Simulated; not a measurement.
# NaNbN2: biaxial against axial strain

This session takes NaNbN2 and sets out to map the energy over biaxial and axial strain.

Method: DFT LDA, scalar-relativistic, plane waves, PAW.

## Step 1: The system as given

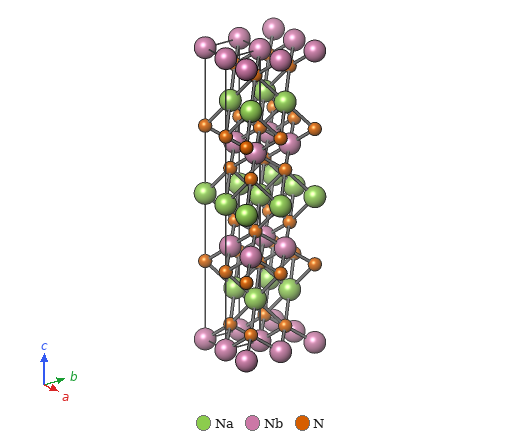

The starting structure, seen slightly off an axis (sodium green, niobium pink, nitrogen orange). 2×2×1 cells are drawn. Atoms on the faces are drawn again on the opposite ones. The cell drawn here is the conventional one.

Structure file:

```cif
data_structure
_symmetry_space_group_name_H-M 'P 1'
_symmetry_Int_Tables_number 1
_cell_length_a 5.9290
_cell_length_b 5.9290
_cell_length_c 5.9290
_cell_angle_alpha 30.752
_cell_angle_beta 30.752
_cell_angle_gamma 30.752
_cell_volume 48.32
loop_
_atom_site_label
_atom_site_type_symbol
_atom_site_fract_x
_atom_site_fract_y
_atom_site_fract_z
_atom_site_occupancy
Na1 Na 0.50000 0.50000 0.50000 1
Nb1 Nb 0.00000 0.00000 0.00000 1
N1 N 0.73215 0.73215 0.73215 1
N2 N 0.26785 0.26785 0.26785 1
```

Source of the structure: the Materials Project (structure only).

## Step 2: Quick check of gap, pressure and forces

Input file input.yaml:

```yaml
crystal:
  lattice:
    - [1.5720665577, 0.9076330503, 5.6442563509]
    - [-1.5720665577, 0.9076330503, 5.6442563509]
    - [0.0, -1.8152661006, 5.6442563509]
  atoms:
    - { symbol: Na, position: [0.5, 0.5, 0.5] }
    - { symbol: Nb, position: [0.0, 0.0, 0.0] }
    - { symbol: "N", position: [0.73214882, 0.73214882, 0.73214882] }
    - { symbol: "N", position: [0.26785118, 0.26785118, 0.26785118] }
basis:
  ecutwfc: 420
kpoints:
  mp_grid: { grid: [6, 6, 6] }
hamiltonian:
  xc: lda
scf:
  occupations: { method: gaussian, width: 0.1 }
output:
  forces: true
  stress: true
  eigenvalues: true
```

Command:

```sh
> dft run input.yaml --threads 1 --pin off --max-ram 1228MiB --backend cpu --events-out ev --progress --plain --runs-dir out
```

Output (excerpt; [...] marks lines left out):

```text
Warning: RAYON_NUM_THREADS=1 ignored (pool sized by the plan → 1); use --threads N
[...]
Pseudopotentials: kind: paw
Pseudopotential: Na, paw, valence charge 9, recommended cutoff 420 eV (normal), Na.paw
Pseudopotential: Nb, paw, valence charge 13, recommended cutoff 420 eV (normal), Nb.paw
Pseudopotential: N, paw, valence charge 5, recommended cutoff 420 eV (normal), N.paw
Functional definition: SPW92
[...]
Crystal: 4 atoms, lattice volume = 48.321 Å³
Basis set: ecut = 420 eV, 961 PW (Γ), FFT grids on a1−a3, a2−a3, a3
Bands: 20, of which v1, the nominal top of the filled ones, is band 16 counted from 1 (15 counted from 0)
Symmetry: 12 space group operations
Space group: R-3m (ITA 166), of the structure as read, at distance tolerance 3.6e-5 Å
k-points: 32 of 216
[...]
SCF iter   1: F=—  HF=-6660.549952 eV  |F-HF|=—  |Δ(HF+E_count)|=         —  Δρ=1.00e-2  dr2=4.61e-2  ethr=1.77e-3  ⟨swp⟩=5.6  Hψ=3067  notcnv=0
[...]
SCF iter   7: F=-6660.532400 eV  HF=-6660.532400 eV  |F-HF|=1.87e-8  |Δ(HF+E_count)|=   4.34e-7  Δρ=1.34e-5  dr2=5.37e-8  ethr=3.13e-10  ⟨swp⟩=3.5  Hψ=2620  notcnv=0
[...]
SCF converged after 7 iterations
Free energy (F): -6660.532400 eV
[...]
E sigma→0 (E₀):  -6660.532400 eV
Fermi energy:    10.660761 eV
[...]
--- Forces (eV/Å), atoms counted from 1 ---
  atom   1  Na     0.00000000     0.00000000     0.00000000
  atom   2  Nb     0.00000000     0.00000000    -0.00000000
  atom   3  N      0.00000000    -0.00000000    -0.77341562
  atom   4  N      0.00000000     0.00000000     0.77341562
[...]
--- Stress (GPa, compression-positive) ---
      -11.627275       0.000000       0.000000
        0.000000     -11.627275      -0.000000
        0.000000      -0.000000      -9.405956
  P = ⅓ Tr σ = -10.8868 GPa (-108.868 kbar)
--- Band table (eV; the first three rows and the last of 32) ---
  k-point 0: bands = ["-44.9908", "-39.6465", "-21.1680", "-20.8035", "-20.8035", "-12.1743", "-12.1123", "-12.1123", "-4.0240", "-1.7572", "4.8313", "6.0597", "6.0597", "9.4136", "10.2069", "10.2069", "11.4320", "11.4320", "13.0866", "15.2018"]
[...]
```

It took 2.1 s on 1 thread of an Arm CPU, shared host; peak memory 0.34 GiB.

No relaxation comes first: the listed cell is the starting point.

## Step 3: Zero of the scan

Changes to input.yaml since step 2:

```diff
@@ -13,3 +13,3 @@
 kpoints:
-  mp_grid: { grid: [6, 6, 6] }
+  mp_grid: { grid: [12, 12, 12] }
 hamiltonian:
@@ -17,3 +17,3 @@
 scf:
-  occupations: { method: gaussian, width: 0.1 }
+  occupations: { method: gaussian, width: 0.05 }
 output:
```

Command:

```sh
> dft run input.yaml --threads 1 --pin off --max-ram 1228MiB --backend cpu --events-out ev --progress --plain --runs-dir out
```

Output (excerpt; [...] marks lines left out):

```text
Warning: RAYON_NUM_THREADS=1 ignored (pool sized by the plan → 1); use --threads N
[...]
[... 5 set-up lines as earlier in the session ...]
[...]
Crystal: 4 atoms, lattice volume = 48.321 Å³
Basis set: ecut = 420 eV, 961 PW (Γ), FFT grids on a1−a3, a2−a3, a3
Bands: 20, of which v1, the nominal top of the filled ones, is band 16 counted from 1 (15 counted from 0)
[... 2 set-up lines as earlier in the session ...]
k-points: 189 of 1728
[...]
SCF converged after 7 iterations
Free energy (F): -6660.547157 eV
[...]
E sigma→0 (E₀):  -6660.547157 eV
Fermi energy:    10.657446 eV
[...]
--- Forces (eV/Å), atoms counted from 1 ---
  atom   1  Na     0.00000000     0.00000000     0.00000000
  atom   2  Nb    -0.00000000     0.00000000    -0.00000000
  atom   3  N      0.00000000    -0.00000000    -0.75093164
  atom   4  N      0.00000000     0.00000000     0.75093164
[...]
--- Stress (GPa, compression-positive) ---
      -11.745594       0.000000       0.000000
        0.000000     -11.745594      -0.000000
        0.000000      -0.000000      -9.221428
  P = ⅓ Tr σ = -10.9042 GPa (-109.042 kbar)
--- Band table (eV; the first three rows and the last of 189) ---
  k-point 0: bands = ["-44.9797", "-39.6465", "-21.1563", "-20.7943", "-20.7943", "-12.1744", "-12.1123", "-12.1123", "-4.0309", "-1.7650", "4.8299", "6.0566", "6.0566", "9.4070", "10.1973", "10.1973", "11.4382", "11.4382", "13.0913", "15.1993"]
[...]
```

It took 10 s on 1 thread of an Arm CPU, shared host; peak memory 0.44 GiB.

Reference values: F = -6660.5472 eV; pressure -10.90 GPa; largest force 0.751 eV/Å; gap on the mesh 0.92 eV.

## Step 4: Setting up biaxial against axial strain

The cell is strained by p along both x and y and by q along z, with fractional coordinates fixed.

## Step 5: At p = -0.050, q = -0.050

Changes to input.yaml since step 3:

```diff
@@ -2,5 +2,5 @@
   lattice:
-    - [1.5720665577, 0.9076330503, 5.6442563509]
-    - [-1.5720665577, 0.9076330503, 5.6442563509]
-    - [0.0, -1.8152661006, 5.6442563509]
+    - [1.4934632298, 0.8622513978, 5.3620435334]
+    - [-1.4934632298, 0.8622513978, 5.3620435334]
+    - [0.0, -1.7245027955, 5.3620435334]
   atoms:
```

Command:

```sh
> dft run input.yaml --threads 1 --pin off --max-ram 1228MiB --backend cpu --events-out ev --progress --plain --runs-dir out
```

Output (excerpt; [...] marks lines left out):

```text
Warning: RAYON_NUM_THREADS=1 ignored (pool sized by the plan → 1); use --threads N
[...]
[... 5 set-up lines as earlier in the session ...]
[...]
Crystal: 4 atoms, lattice volume = 41.430 Å³
Basis set: ecut = 420 eV, 797 PW (Γ), FFT grids on a1−a3, a2−a3, a3
Bands: 20, of which v1, the nominal top of the filled ones, is band 16 counted from 1 (15 counted from 0)
[... 1 set-up line as earlier in the session ...]
Space group: R-3m (ITA 166), of the structure as read, at distance tolerance 3.5e-5 Å
k-points: 189 of 1728
[...]
SCF iter   7: F=-6660.327909 eV  HF=-6660.327909 eV  |F-HF|=2.57e-9  |Δ(HF+E_count)|=   1.09e-8  Δρ=3.68e-6  dr2=3.68e-9  ethr=3.13e-10  ⟨swp⟩=4.5  Hψ=13200  notcnv=0
[...]
SCF converged after 7 iterations
Free energy (F): -6660.327909 eV
[...]
E sigma→0 (E₀):  -6660.327909 eV
Fermi energy:    13.069426 eV
[...]
--- Forces (eV/Å), atoms counted from 1 ---
  atom   1  Na    -0.00000000    -0.00000000    -0.00000000
  atom   2  Nb    -0.00000000    -0.00000000    -0.00000000
  atom   3  N      0.00000000     0.00000000     1.44923635
  atom   4  N     -0.00000000    -0.00000000    -1.44923635
[...]
--- Stress (GPa, compression-positive) ---
       28.805034       0.000000       0.000000
        0.000000      28.805034      -0.000000
        0.000000      -0.000000      20.152546
  P = ⅓ Tr σ = 25.9209 GPa (259.209 kbar)
--- Band table (eV; the first three rows and the last of 189) ---
  k-point 0: bands = ["-42.2015", "-37.2100", "-18.5577", "-17.9453", "-17.9453", "-9.7828", "-9.6388", "-9.6388", "-2.3482", "0.5680", "6.3375", "7.7058", "7.7058", "11.4954", "12.5299", "12.5299", "14.0878", "14.0878", "16.0493", "18.8334"]
[...]
```

Wall time 8.6 s (1 thread of an Arm CPU, shared host); peak memory 0.42 GiB.

## Step 6: At p = -0.050, q = 0.000

Changes to input.yaml since step 5:

```diff
@@ -2,5 +2,5 @@
   lattice:
-    - [1.4934632298, 0.8622513978, 5.3620435334]
-    - [-1.4934632298, 0.8622513978, 5.3620435334]
-    - [0.0, -1.7245027955, 5.3620435334]
+    - [1.4934632298, 0.8622513978, 5.6442563509]
+    - [-1.4934632298, 0.8622513978, 5.6442563509]
+    - [0.0, -1.7245027955, 5.6442563509]
   atoms:
```

Command:

```sh
> dft run input.yaml --threads 1 --pin off --max-ram 1228MiB --backend cpu --events-out ev --progress --plain --runs-dir out
```

Output (excerpt; [...] marks lines left out):

```text
Warning: RAYON_NUM_THREADS=1 ignored (pool sized by the plan → 1); use --threads N
[...]
[... 5 set-up lines as earlier in the session ...]
[...]
Crystal: 4 atoms, lattice volume = 43.610 Å³
Basis set: ecut = 420 eV, 817 PW (Γ), FFT grids on a1−a3, a2−a3, a3
Bands: 20, of which v1, the nominal top of the filled ones, is band 16 counted from 1 (15 counted from 0)
[... 2 set-up lines as earlier in the session ...]
k-points: 189 of 1728
[...]
SCF converged after 7 iterations
Free energy (F): -6660.467082 eV
[...]
E sigma→0 (E₀):  -6660.467082 eV
Fermi energy:    12.227306 eV
[...]
--- Forces (eV/Å), atoms counted from 1 ---
  atom   1  Na    -0.00000000     0.00000000     0.00000000
  atom   2  Nb     0.00000000     0.00000000     0.00000000
  atom   3  N      0.00000000     0.00000000     0.41404960
  atom   4  N     -0.00000000    -0.00000000    -0.41404960
[...]
--- Stress (GPa, compression-positive) ---
       20.030372       0.000000      -0.000000
        0.000000      20.030372      -0.000000
       -0.000000      -0.000000       0.805309
  P = ⅓ Tr σ = 13.6220 GPa (136.220 kbar)
--- Band table (eV; the first three rows and the last of 189) ---
  k-point 0: bands = ["-43.0585", "-38.2356", "-19.3660", "-18.7772", "-18.7772", "-10.7659", "-10.6691", "-10.6691", "-2.9257", "-0.3443", "5.7286", "7.3480", "7.3480", "10.5961", "11.8228", "11.8228", "13.3158", "13.3158", "14.5725", "17.6042"]
[...]
```

Wall time 9.6 s (1 thread of an Arm CPU, shared host); peak memory 0.42 GiB.

## Step 7: At p = -0.050, q = 0.050

Changes to input.yaml since step 6:

```diff
@@ -2,5 +2,5 @@
   lattice:
-    - [1.4934632298, 0.8622513978, 5.6442563509]
-    - [-1.4934632298, 0.8622513978, 5.6442563509]
-    - [0.0, -1.7245027955, 5.6442563509]
+    - [1.4934632298, 0.8622513978, 5.9264691684]
+    - [-1.4934632298, 0.8622513978, 5.9264691684]
+    - [0.0, -1.7245027955, 5.9264691684]
   atoms:
```

Command:

```sh
> dft run input.yaml --threads 1 --pin off --max-ram 1228MiB --backend cpu --events-out ev --progress --plain --runs-dir out
```

Output (excerpt; [...] marks lines left out):

```text
[...]
SCF converged after 7 iterations
Free energy (F): -6660.362989 eV
[...]
E sigma→0 (E₀):  -6660.362989 eV
Fermi energy:    11.472145 eV
[...]
--- Forces (eV/Å), atoms counted from 1 ---
  atom   1  Na    -0.00000000     0.00000000     0.00000000
  atom   2  Nb     0.00000000     0.00000000     0.00000000
  atom   3  N      0.00000000    -0.00000000    -0.55451932
  atom   4  N      0.00000000     0.00000000     0.55451932
[...]
--- Stress (GPa, compression-positive) ---
       13.716228       0.000000       0.000000
        0.000000      13.716228      -0.000000
        0.000000      -0.000000     -15.642346
  P = ⅓ Tr σ = 3.9300 GPa (39.300 kbar)
--- Band table (eV; the first three rows and the last of 189) ---
  k-point 0: bands = ["-43.8240", "-39.2245", "-20.0836", "-19.5223", "-19.5223", "-11.7169", "-11.6625", "-11.6625", "-3.4289", "-1.1406", "5.1925", "7.0586", "7.0586", "9.7933", "11.2203", "11.2203", "12.6221", "12.6221", "13.2177", "16.4815"]
[...]
```

Run time: 9.8 s. Hardware: 1 thread of an Arm CPU, shared host; peak memory 0.43 GiB.

## Step 8: Point p = 0.000, q = -0.050

Changes to input.yaml since step 7:

```diff
@@ -2,5 +2,5 @@
   lattice:
-    - [1.4934632298, 0.8622513978, 5.9264691684]
-    - [-1.4934632298, 0.8622513978, 5.9264691684]
-    - [0.0, -1.7245027955, 5.9264691684]
+    - [1.5720665577, 0.9076330503, 5.3620435334]
+    - [-1.5720665577, 0.9076330503, 5.3620435334]
+    - [0.0, -1.8152661006, 5.3620435334]
   atoms:
```

Command:

```sh
> dft run input.yaml --threads 1 --pin off --max-ram 1228MiB --backend cpu --events-out ev --progress --plain --runs-dir out
```

Output (excerpt; [...] marks lines left out):

```text
[...]
SCF converged after 7 iterations
Free energy (F): -6660.582095 eV
[...]
E sigma→0 (E₀):  -6660.582095 eV
Fermi energy:    11.426080 eV
[...]
--- Forces (eV/Å), atoms counted from 1 ---
  atom   1  Na     0.00000000     0.00000000     0.00000000
  atom   2  Nb     0.00000000     0.00000000     0.00000000
  atom   3  N      0.00000000     0.00000000     0.06297937
  atom   4  N      0.00000000    -0.00000000    -0.06297937
[...]
--- Stress (GPa, compression-positive) ---
       -7.400749       0.000000       0.000000
        0.000000      -7.400749      -0.000000
        0.000000      -0.000000       4.942568
  P = ⅓ Tr σ = -3.2863 GPa (-32.863 kbar)
--- Band table (eV; the first three rows and the last of 189) ---
  k-point 0: bands = ["-44.1834", "-38.7149", "-20.3979", "-20.0183", "-20.0183", "-11.2786", "-11.1774", "-11.1774", "-3.5166", "-0.9477", "5.4093", "6.4149", "6.4149", "10.2419", "10.8687", "10.8687", "12.1512", "12.1512", "14.3352", "16.3855"]
[...]
```

It took 9 s on 1 thread of an Arm CPU, shared host; peak memory 0.43 GiB.

## Step 9: At p = 0.000, q = 0.050

Changes to input.yaml since step 8:

```diff
@@ -2,5 +2,5 @@
   lattice:
-    - [1.5720665577, 0.9076330503, 5.3620435334]
-    - [-1.5720665577, 0.9076330503, 5.3620435334]
-    - [0.0, -1.8152661006, 5.3620435334]
+    - [1.5720665577, 0.9076330503, 5.9264691684]
+    - [-1.5720665577, 0.9076330503, 5.9264691684]
+    - [0.0, -1.8152661006, 5.9264691684]
   atoms:
```

Command:

```sh
> dft run input.yaml --threads 1 --pin off --max-ram 1228MiB --backend cpu --events-out ev --progress --plain --runs-dir out
```

Output (excerpt; [...] marks lines left out):

```text
Warning: RAYON_NUM_THREADS=1 ignored (pool sized by the plan → 1); use --threads N
[...]
[... 5 set-up lines as earlier in the session ...]
[...]
Crystal: 4 atoms, lattice volume = 50.737 Å³
Basis set: ecut = 420 eV, 991 PW (Γ), FFT grids on a1−a3, a2−a3, a3
Bands: 20, of which v1, the nominal top of the filled ones, is band 16 counted from 1 (15 counted from 0)
[... 1 set-up line as earlier in the session ...]
Space group: R-3m (ITA 166), of the structure as read, at distance tolerance 3.7e-5 Å
k-points: 189 of 1728
[...]
SCF converged after 7 iterations
Free energy (F): -6660.314129 eV
[...]
E sigma→0 (E₀):  -6660.314129 eV
Fermi energy:    9.967651 eV
[...]
--- Forces (eV/Å), atoms counted from 1 ---
  atom   1  Na    -0.00000000     0.00000000     0.00000000
  atom   2  Nb     0.00000000     0.00000000    -0.00000000
  atom   3  N     -0.00000000     0.00000000    -1.51374798
  atom   4  N      0.00000000    -0.00000000     1.51374798
[...]
--- Stress (GPa, compression-positive) ---
      -14.367647       0.000000      -0.000000
        0.000000     -14.367647      -0.000000
       -0.000000       0.000000     -21.365324
  P = ⅓ Tr σ = -16.7002 GPa (-167.002 kbar)
--- Band table (eV; the first three rows and the last of 189) ---
  k-point 0: bands = ["-45.6879", "-40.5474", "-21.8278", "-21.4862", "-21.4862", "-13.0432", "-13.0166", "-13.0166", "-4.4782", "-2.4768", "4.3187", "5.7656", "5.7656", "8.6603", "9.6252", "9.6252", "10.7994", "10.7994", "11.9132", "14.1746"]
[...]
```

Run time: 10 s. Hardware: 1 thread of an Arm CPU, shared host; peak memory 0.44 GiB.

## Step 10: At p = 0.050, q = -0.050

Changes to input.yaml since step 9:

```diff
@@ -2,5 +2,5 @@
   lattice:
-    - [1.5720665577, 0.9076330503, 5.9264691684]
-    - [-1.5720665577, 0.9076330503, 5.9264691684]
-    - [0.0, -1.8152661006, 5.9264691684]
+    - [1.6506698856, 0.9530147028, 5.3620435334]
+    - [-1.6506698856, 0.9530147028, 5.3620435334]
+    - [0.0, -1.9060294056, 5.3620435334]
   atoms:
```

Command:

```sh
> dft run input.yaml --threads 1 --pin off --max-ram 1228MiB --backend cpu --events-out ev --progress --plain --runs-dir out
```

Output (excerpt; [...] marks lines left out):

```text
[...]
SCF converged after 6 iterations
Free energy (F): -6660.013740 eV
[...]
E sigma→0 (E₀):  -6660.013740 eV
Fermi energy:    9.984829 eV
[...]
--- Forces (eV/Å), atoms counted from 1 ---
  atom   1  Na     0.00000000     0.00000000     0.00000000
  atom   2  Nb     0.00000000     0.00000000     0.00000000
  atom   3  N      0.00000000     0.00000000    -0.84260327
  atom   4  N      0.00000000    -0.00000000     0.84260327
[...]
--- Stress (GPa, compression-positive) ---
      -29.174382       0.000000       0.000000
        0.000000     -29.174382      -0.000000
        0.000000      -0.000000      -3.890326
  P = ⅓ Tr σ = -20.7464 GPa (-207.464 kbar)
--- Band table (eV; the first three rows and the last of 189) ---
  k-point 0: bands = ["-45.9315", "-40.0994", "-22.0561", "-21.7948", "-21.7948", "-12.6542", "-12.5797", "-12.5797", "-4.4620", "-2.1982", "4.6251", "5.3397", "5.3397", "9.1246", "9.4416", "9.4416", "10.4790", "10.4790", "12.5925", "14.3718"]
[...]
```

It took 9.6 s on 1 thread of an Arm CPU, shared host; peak memory 0.44 GiB.

## Step 11: p = 0.050, q = 0.000

Changes to input.yaml since step 10:

```diff
@@ -2,5 +2,5 @@
   lattice:
-    - [1.6506698856, 0.9530147028, 5.3620435334]
-    - [-1.6506698856, 0.9530147028, 5.3620435334]
-    - [0.0, -1.9060294056, 5.3620435334]
+    - [1.6506698856, 0.9530147028, 5.6442563509]
+    - [-1.6506698856, 0.9530147028, 5.6442563509]
+    - [0.0, -1.9060294056, 5.6442563509]
   atoms:
```

Command:

```sh
> dft run input.yaml --threads 1 --pin off --max-ram 1228MiB --backend cpu --events-out ev --progress --plain --runs-dir out
```

Output (excerpt; [...] marks lines left out):

```text
Warning: RAYON_NUM_THREADS=1 ignored (pool sized by the plan → 1); use --threads N
[...]
[... 5 set-up lines as earlier in the session ...]
[...]
Crystal: 4 atoms, lattice volume = 53.274 Å³
Basis set: ecut = 420 eV, 1051 PW (Γ), FFT grids on a1−a3, a2−a3, a3
Bands: 20, of which v1, the nominal top of the filled ones, is band 16 counted from 1 (15 counted from 0)
[... 1 set-up line as earlier in the session ...]
Space group: R-3m (ITA 166), of the structure as read, at distance tolerance 3.8e-5 Å
k-points: 189 of 1728
[...]
SCF converged after 7 iterations
Free energy (F): -6659.861400 eV
[...]
E sigma→0 (E₀):  -6659.861400 eV
Fermi energy:    9.267637 eV
[...]
--- Forces (eV/Å), atoms counted from 1 ---
  atom   1  Na     0.00000000     0.00000000     0.00000000
  atom   2  Nb    -0.00000000    -0.00000000    -0.00000000
  atom   3  N      0.00000000     0.00000000    -1.47597213
  atom   4  N      0.00000000    -0.00000000     1.47597213
[...]
--- Stress (GPa, compression-positive) ---
      -30.735583       0.000000       0.000000
        0.000000     -30.735583       0.000000
        0.000000       0.000000     -14.203376
  P = ⅓ Tr σ = -25.2248 GPa (-252.248 kbar)
--- Band table (eV; the first three rows and the last of 189) ---
  k-point 0: bands = ["-46.6708", "-40.9486", "-22.7651", "-22.5185", "-22.5185", "-13.4735", "-13.4311", "-13.4311", "-4.9291", "-2.9388", "4.0778", "4.9850", "4.9850", "8.3574", "8.8091", "8.8091", "9.8188", "9.8188", "11.5888", "13.1890"]
[...]
```

Wall time 11 s (1 thread of an Arm CPU, shared host); peak memory 0.45 GiB.

## Step 12: p = 0.050, q = 0.050

Changes to input.yaml since step 11:

```diff
@@ -2,5 +2,5 @@
   lattice:
-    - [1.6506698856, 0.9530147028, 5.6442563509]
-    - [-1.6506698856, 0.9530147028, 5.6442563509]
-    - [0.0, -1.9060294056, 5.6442563509]
+    - [1.6506698856, 0.9530147028, 5.9264691684]
+    - [-1.6506698856, 0.9530147028, 5.9264691684]
+    - [0.0, -1.9060294056, 5.9264691684]
   atoms:
```

Command:

```sh
> dft run input.yaml --threads 1 --pin off --max-ram 1228MiB --backend cpu --events-out ev --progress --plain --runs-dir out
```

Output (excerpt; [...] marks lines left out):

```text
Warning: RAYON_NUM_THREADS=1 ignored (pool sized by the plan → 1); use --threads N
[...]
[... 5 set-up lines as earlier in the session ...]
[...]
Crystal: 4 atoms, lattice volume = 55.938 Å³
Basis set: ecut = 420 eV, 1099 PW (Γ), FFT grids on a1−a3, a2−a3, a3
Bands: 20, of which v1, the nominal top of the filled ones, is band 16 counted from 1 (15 counted from 0)
[... 2 set-up lines as earlier in the session ...]
k-points: 189 of 1728
[...]
SCF converged after 8 iterations
Free energy (F): -6659.549113 eV
[...]
E sigma→0 (E₀):  -6659.549113 eV
Fermi energy:    8.638419 eV
[...]
--- Forces (eV/Å), atoms counted from 1 ---
  atom   1  Na     0.00000000    -0.00000000    -0.00000000
  atom   2  Nb     0.00000000     0.00000000    -0.00000000
  atom   3  N      0.00000000     0.00000000    -2.07147024
  atom   4  N      0.00000000    -0.00000000     2.07147024
[...]
--- Stress (GPa, compression-positive) ---
      -31.090921       0.000000       0.000000
        0.000000     -31.090921       0.000000
        0.000000       0.000000     -23.141985
  P = ⅓ Tr σ = -28.4413 GPa (-284.413 kbar)
--- Band table (eV; the first three rows and the last of 189) ---
  k-point 0: bands = ["-47.3261", "-41.7707", "-23.3914", "-23.1617", "-23.1617", "-14.2686", "-14.2559", "-14.2559", "-5.3360", "-3.5839", "3.5928", "4.6942", "4.6942", "7.6671", "8.2673", "8.2673", "9.2285", "9.2285", "10.6154", "12.1889"]
[...]
```

Run time: 13 s. Hardware: 1 thread of an Arm CPU, shared host; peak memory 0.46 GiB.

(Part 1 of 2 ends here.)
